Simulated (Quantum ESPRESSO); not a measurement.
Electronic-structure run of HfB₂ (part 3 of 3)

Continued. System: HfB₂ (P6/mmm, 3 atoms in the cell). Method: Kohn-Sham DFT of a periodic cell, PBEsol, spin-orbit coupling, PseudoDojo 0.4 FR PBEsol standard, no spin polarisation (Quantum ESPRESSO 7.5); cutoff 1034.03 eV, 10×10×8 k-mesh, fermi-dirac of 0.05 eV. The structure derives from an entry of the Crystallography Open Database.

Geometry of the input (Å; fractional positions):
```
3.1400  0.0000  0.0000
-1.5700  2.7193  0.0000
0.0000  0.0000  3.4800
Hf 0.0000  0.0000  0.0000
B  0.6667  0.3333  0.5000
B  0.3333  0.6667  0.5000
```

## Output, continued
```
   -45.0547 -45.0547 -19.4921 -19.4921 -12.0769 -12.0769 -11.6653 -11.6653
     5.4847   5.4847   9.9879   9.9879  11.1501  11.1501  12.3050  12.3050
    14.4919  14.4919  19.1853  19.1853  19.6858  19.6858  19.9704  19.9704
    20.8604  20.8604  25.2342  25.2342  25.4546  25.4546

          k = 0.1000 0.4041 0.0000 (  2247 PWs)   bands (ev):

   -45.0478 -45.0478 -19.5003 -19.5003 -12.0353 -12.0353 -11.7194 -11.7194
     5.1417   5.1417   9.3691   9.3691  12.1429  12.1429  12.5479  12.5479
    14.8327  14.8327  17.5778  17.5778  18.7762  18.7762  21.2271  21.2271
    21.8175  21.8175  22.8513  22.8513  25.4030  25.4030

          k = 0.1000 0.4041 0.1128 (  2242 PWs)   bands (ev):

   -45.0467 -45.0467 -19.5051 -19.5051 -12.0448 -12.0448 -11.7328 -11.7328
     5.2709   5.2709   9.2933   9.2933  11.9326  11.9326  12.6362  12.6362
    14.6084  14.6084  17.4742  17.4742  19.7394  19.7394  20.6827  20.6827
    21.9915  21.9915  23.7873  23.7873  24.5120  24.5120

          k = 0.1000 0.4041 0.2256 (  2246 PWs)   bands (ev):

   -45.0443 -45.0443 -19.5168 -19.5168 -12.0758 -12.0758 -11.7556 -11.7556
     5.5483   5.5483   9.2419   9.2419  11.6207  11.6207  12.4964  12.4964
    14.1441  14.1441  17.9432  17.9432  20.3568  20.3568  21.4544  21.4544
    22.3761  22.3761  23.4338  23.4338  24.9420  24.9420

          k = 0.1000 0.4041 0.3384 (  2239 PWs)   bands (ev):

   -45.0418 -45.0418 -19.5286 -19.5286 -12.1163 -12.1163 -11.7667 -11.7667
     5.7521   5.7521   9.4817   9.4817  11.3297  11.3297  11.9980  11.9980
    13.8570  13.8570  18.9296  18.9296  20.6821  20.6821  21.6874  21.6874
    22.9012  22.9012  23.3342  23.3342  25.5448  25.5448

          k = 0.1000 0.4041-0.4511 (  2244 PWs)   bands (ev):

   -45.0407 -45.0407 -19.5336 -19.5336 -12.1353 -12.1353 -11.7685 -11.7685
     5.8085   5.8085   9.7571   9.7571  11.1459  11.1459  11.6732  11.6732
    13.7844  13.7844  20.0914  20.0914  20.4375  20.4375  21.1264  21.1264
    22.6169  22.6169  24.5711  24.5711  25.1744  25.1745

          k = 0.1000 0.5196 0.0000 (  2240 PWs)   bands (ev):

   -45.0391 -45.0391 -19.5289 -19.5289 -12.1256 -12.1256 -11.7369 -11.7369
     6.3694   6.3694   7.9362   7.9362  11.8424  11.8424  12.4168  12.4168
    14.6924  14.6924  16.9942  16.9942  20.2413  20.2413  21.0217  21.0217
    22.1178  22.1178  23.4692  23.4692  24.9417  24.9417

          k = 0.1000 0.5196 0.1128 (  2241 PWs)   bands (ev):

   -45.0381 -45.0381 -19.5334 -19.5334 -12.1303 -12.1303 -11.7532 -11.7532
     6.4664   6.4664   7.8416   7.8416  11.7573  11.7573  12.6346  12.6346
    14.1690  14.1690  17.5684  17.5684  20.5135  20.5135  20.6230  20.6230
    22.6930  22.6930  23.8755  23.8755  24.8462  24.8462

          k = 0.1000 0.5196 0.2256 (  2242 PWs)   bands (ev):

   -45.0356 -45.0356 -19.5441 -19.5441 -12.1478 -12.1478 -11.7851 -11.7851
     6.4734   6.4734   7.9677   7.9677  11.5360  11.5360  12.9028  12.9028
    13.4789  13.4789  18.2992  18.2992  20.8306  20.8306  21.5156  21.5156
    23.0519  23.0519  24.0906  24.0906  25.2124  25.2124

          k = 0.1000 0.5196 0.3384 (  2254 PWs)   bands (ev):

   -45.0331 -45.0331 -19.5551 -19.5551 -12.1742 -12.1742 -11.8061 -11.8061
     6.2491   6.2491   8.5250   8.5250  11.3178  11.3178  12.3364  12.3364
    13.5452  13.5452  19.2082  19.2082  21.7587  21.7587  22.3662  22.3662
    23.0745  23.0745  23.7058  23.7058  24.8232  24.8232

          k = 0.1000 0.5196-0.4511 (  2250 PWs)   bands (ev):

   -45.0321 -45.0321 -19.5596 -19.5596 -12.1875 -12.1875 -11.8117 -11.8117
     6.1338   6.1338   8.8664   8.8664  11.3069  11.3069  11.8626  11.8626
    13.6462  13.6462  20.5552  20.5552  20.9123  20.9123  22.4072  22.4072
    23.5851  23.5851  23.8965  23.8965  24.3286  24.3286

          k = 0.2000 0.3464 0.0000 (  2238 PWs)   bands (ev):

   -45.0493 -45.0493 -19.4949 -19.4949 -11.9929 -11.9929 -11.7466 -11.7466
     4.9889   4.9889   9.9693   9.9693  11.4422  11.4422  12.6858  12.6858
    15.6941  15.6941  17.0221  17.0221  17.6955  17.6955  21.8723  21.8723
    23.3099  23.3099  23.4278  23.4278  23.6918  23.6918

          k = 0.2000 0.3464 0.1128 (  2236 PWs)   bands (ev):

   -45.0482 -45.0482 -19.4998 -19.4998 -12.0034 -12.0034 -11.7593 -11.7593
     5.1223   5.1223   9.9709   9.9709  11.1692  11.1692  12.6717  12.6717
    15.7131  15.7131  16.2413  16.2413  19.3486  19.3486  21.8831  21.8831
    22.3930  22.3930  23.0594  23.0594  24.6384  24.6384

          k = 0.2000 0.3464 0.2256 (  2247 PWs)   bands (ev):

   -45.0457 -45.0457 -19.5117 -19.5117 -12.0389 -12.0389 -11.7783 -11.7783
     5.4268   5.4268   9.9625   9.9625  10.8111  10.8111  12.4845  12.4845
    14.6200  14.6200  17.4323  17.4323  21.2609  21.2609  21.4200  21.4200
    22.2538  22.2538  22.8319  22.8319  24.6825  24.6825

          k = 0.2000 0.3464 0.3384 (  2243 PWs)   bands (ev):

   -45.0433 -45.0433 -19.5237 -19.5237 -12.0854 -12.0854 -11.7840 -11.7840
     5.6928   5.6928   9.9361   9.9361  10.8275  10.8275  12.0408  12.0408
    13.9913  13.9913  18.8796  18.8796  21.0641  21.0641  21.2386  21.2386
    22.9386  22.9386  23.8753  23.8753  24.2688  24.2688

          k = 0.2000 0.3464-0.4511 (  2240 PWs)   bands (ev):

   -45.0422 -45.0422 -19.5287 -19.5287 -12.1068 -12.1068 -11.7837 -11.7837
     5.7869   5.7869   9.9214   9.9214  11.0715  11.0715  11.6436  11.6436
    13.7933  13.7933  19.8846  19.8846  20.9844  20.9844  21.0661  21.0661
    22.0017  22.0017  25.2254  25.2254  25.5926  25.5928

          k = 0.2000 0.4619 0.0000 (  2241 PWs)   bands (ev):

   -45.0391 -45.0391 -19.5277 -19.5277 -12.0729 -12.0729 -11.7983 -11.7983
     6.1443   6.1443   8.8706   8.8706  10.5867  10.5867  12.7384  12.7384
    15.8031  15.8031  16.2381  16.2381  18.1986  18.1986  22.2148  22.2148
    23.3334  23.3334  24.1848  24.1848  25.5615  25.5615

          k = 0.2000 0.4619 0.1128 (  2239 PWs)   bands (ev):

   -45.0381 -45.0381 -19.5322 -19.5322 -12.0754 -12.0754 -11.8168 -11.8168
     6.2139   6.2139   8.8153   8.8153  10.5257  10.5257  12.8108  12.8108
    14.7826  14.7826  17.2512  17.2512  19.0239  19.0239  21.8657  21.8657
    23.1000  23.1000  24.3666  24.3666  25.5931  25.5931

          k = 0.2000 0.4619 0.2256 (  2238 PWs)   bands (ev):

   -45.0356 -45.0356 -19.5430 -19.5430 -12.0901 -12.0901 -11.8512 -11.8512
     6.2971   6.2971   8.7613   8.7613  10.5302  10.5302  12.8243  12.8243
    13.9226  13.9226  18.4979  18.4979  20.8127  20.8127  21.4156  21.4156
    23.0096  23.0096  23.8292  23.8292  25.8298  25.8299

          k = 0.2000 0.4619 0.3384 (  2243 PWs)   bands (ev):

   -45.0331 -45.0331 -19.5540 -19.5540 -12.1185 -12.1185 -11.8698 -11.8698
     6.2619   6.2619   8.7785   8.7785  10.8217  10.8217  12.5320  12.5320
    13.5307  13.5307  19.8099  19.8099  21.4780  21.4780  22.2011  22.2011
    23.2117  23.2117  23.7408  23.7408  24.6287  24.6287

          k = 0.2000 0.4619-0.4511 (  2250 PWs)   bands (ev):

   -45.0321 -45.0321 -19.5585 -19.5585 -12.1339 -12.1339 -11.8734 -11.8734
     6.2196   6.2196   8.7860   8.7860  11.1275  11.1275  12.2366  12.2366
    13.4352  13.4352  20.5755  20.5755  21.8074  21.8074  22.0420  22.0420
    23.3856  23.3856  23.8808  23.8808  24.5265  24.5265

          k = 0.2000 0.5774 0.0000 (  2228 PWs)   bands (ev):

   -45.0352 -45.0352 -19.5403 -19.5403 -12.1054 -12.1054 -11.8154 -11.8154
     7.2964   7.2964   7.6898   7.6898  10.3366  10.3366  12.8203  12.8203
    15.3380  15.3380  16.1652  16.1652  19.3705  19.3705  21.0358  21.0358
    23.2773  23.2773  25.2569  25.2569  26.3526  26.3527

          k = 0.2000 0.5774 0.1128 (  2241 PWs)   bands (ev):

   -45.0342 -45.0342 -19.5446 -19.5446 -12.1054 -12.1054 -11.8355 -11.8355
     7.3809   7.3809   7.5798   7.5798  10.3471  10.3471  12.9451  12.9451
    14.3590  14.3590  17.4718  17.4718  19.7385  19.7385  21.1193  21.1193
    22.8371  22.8371  25.6884  25.6884  25.9180  25.9180

          k = 0.2000 0.5774 0.2256 (  2238 PWs)   bands (ev):

   -45.0317 -45.0317 -19.5550 -19.5550 -12.1129 -12.1129 -11.8751 -11.8751
     7.0311   7.0311   7.8800   7.8800  10.4472  10.4472  13.1479  13.1479
    13.5079  13.5079  19.1273  19.1273  20.7327  20.7327  21.3427  21.3427
    22.6161  22.6161  24.9719  24.9719  25.4782  25.4782

          k = 0.2000 0.5774 0.3384 (  2256 PWs)   bands (ev):

   -45.0293 -45.0293 -19.5655 -19.5655 -12.1334 -12.1334 -11.8996 -11.8996
     6.6622   6.6622   8.1544   8.1544  10.7533  10.7533  12.8088  12.8088
    13.4542  13.4542  20.2275  20.2275  21.9404  21.9404  22.1141  22.1141
    23.1704  23.1704  23.4849  23.4849  24.3748  24.3748

          k = 0.2000 0.5774-0.4511 (  2244 PWs)   bands (ev):

   -45.0282 -45.0282 -19.5700 -19.5700 -12.1460 -12.1460 -11.9052 -11.9052
     6.5196   6.5196   8.2291   8.2291  11.0017  11.0017  12.5495  12.5495
    13.5151  13.5151  20.7638  20.7638  22.2144  22.2144  22.6353  22.6353
    23.0314  23.0314  23.6839  23.6839  24.3119  24.3119

          k = 0.3000 0.5196 0.0000 (  2228 PWs)   bands (ev):

   -45.0337 -45.0337 -19.5444 -19.5444 -12.0787 -12.0787 -11.8659 -11.8659
     7.3703   7.3703   8.5011   8.5011   9.1698   9.1698  13.2778  13.2778
    14.4622  14.4622  17.7293  17.7293  17.9586  17.9586  20.5236  20.5236
    25.2371  25.2371  25.7493  25.7493  26.5556  26.5557

          k = 0.3000 0.5196 0.1128 (  2238 PWs)   bands (ev):

   -45.0327 -45.0327 -19.5486 -19.5486 -12.0733 -12.0733 -11.8910 -11.8910
     7.3445   7.3445   8.4068   8.4068   9.2870   9.2870  13.2500  13.2500
    14.1036  14.1036  18.3801  18.3801  18.6157  18.6157  20.7041  20.7041
    24.6756  24.6756  24.8428  24.8428  26.6612  26.6613

          k = 0.3000 0.5196 0.2256 (  2246 PWs)   bands (ev):

   -45.0302 -45.0302 -19.5589 -19.5589 -12.0662 -12.0662 -11.9443 -11.9443
     7.1748   7.1748   8.1574   8.1574   9.7908   9.7908  13.1716  13.1716
    13.6345  13.6345  19.5796  19.5796  20.3712  20.3712  21.2211  21.2211
    23.3702  23.3702  23.9724  23.9724  25.3820  25.3820

          k = 0.3000 0.5196 0.3384 (  2250 PWs)   bands (ev):

   -45.0278 -45.0278 -19.5693 -19.5693 -12.0797 -12.0797 -11.9750 -11.9750
     6.9344   6.9344   7.9125   7.9125  10.5179  10.5179  13.0475  13.0475
    13.4284  13.4284  20.7128  20.7128  21.7448  21.7448  22.3275  22.3275
    22.6369  22.6369  23.5148  23.5148  24.4327  24.4327

          k = 0.3000 0.5196-0.4511 (  2258 PWs)   bands (ev):

   -45.0268 -45.0268 -19.5737 -19.5737 -12.0941 -12.0941 -11.9784 -11.9784
     6.8275   6.8275   7.8142   7.8142  10.8867  10.8867  12.9940  12.9940
    13.3683  13.3683  20.8413  20.8413  21.8907  21.8907  22.9365  22.9365
    23.2763  23.2763  23.7845  23.7845  24.3109  24.3109

     the Fermi energy is    16.2953 ev

!    total energy              =    -124.98945557 Ry
     estimated scf accuracy    <          1.7E-10 Ry
     smearing contrib. (-TS)   =      -0.00018407 Ry
     internal energy E=F+TS    =    -124.98927150 Ry

     The total energy is F=E-TS. E is the sum of the following terms:
     one-electron contribution =      -6.80709431 Ry
     hartree contribution      =      13.04336188 Ry
     xc contribution           =     -33.52569969 Ry
     ewald contribution        =     -97.69983939 Ry

     convergence has been achieved in   9 iterations

     Forces acting on atoms (cartesian axes, Ry/au):

     atom    1 type  1   force =     0.00000000    0.00000000    0.00000000
     atom    2 type  2   force =     0.00000000    0.00000000    0.00000000
     atom    3 type  2   force =     0.00000000    0.00000000   -0.00000000

     Total force =     0.000000     Total SCF correction =     0.000000

     Computing stress (Cartesian axis) and pressure

          total   stress  (Ry/bohr**3)                   (kbar)     P=      -37.05
  -0.00023176  -0.00000000  -0.00000000          -34.09       -0.00       -0.00
  -0.00000000  -0.00023176  -0.00000000           -0.00      -34.09       -0.00
   0.00000000   0.00000000  -0.00029199            0.00        0.00      -42.95

=------------------------------------------------------------------------------=
   JOB DONE.
=------------------------------------------------------------------------------=
```

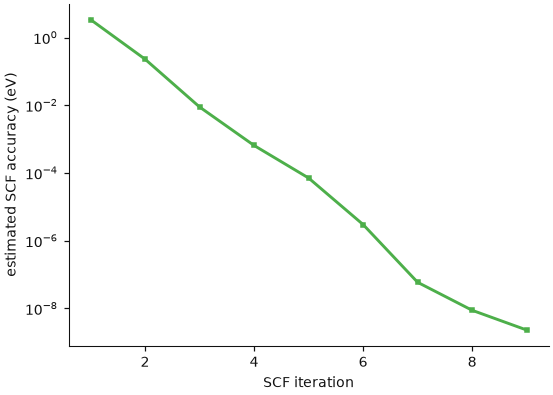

Convergence of the self-consistent field: estimated SCF accuracy against the iteration. The field takes 9 iterations in all.

## Summary

| quantity | value |
| --- | --- |
| outcome | converged |
| space group (tolerance 0.01 Å) | P6/mmm (191) |
| electrons treated | 18 |
| free energy | −1700.5682 eV |
| Fermi energy | 16.295 eV |
| gap on the k-point mesh | none (metallic) |
| pressure | −3.70 GPa |
| largest force (length of the vector) | under 0.001 eV/Å |
| wall time | 2.6 min |
| peak memory | 0.23 GiB |

Hardware: one thread of Intel Xeon Platinum 8581C (Emerald Rapids). The host was shared with other jobs.
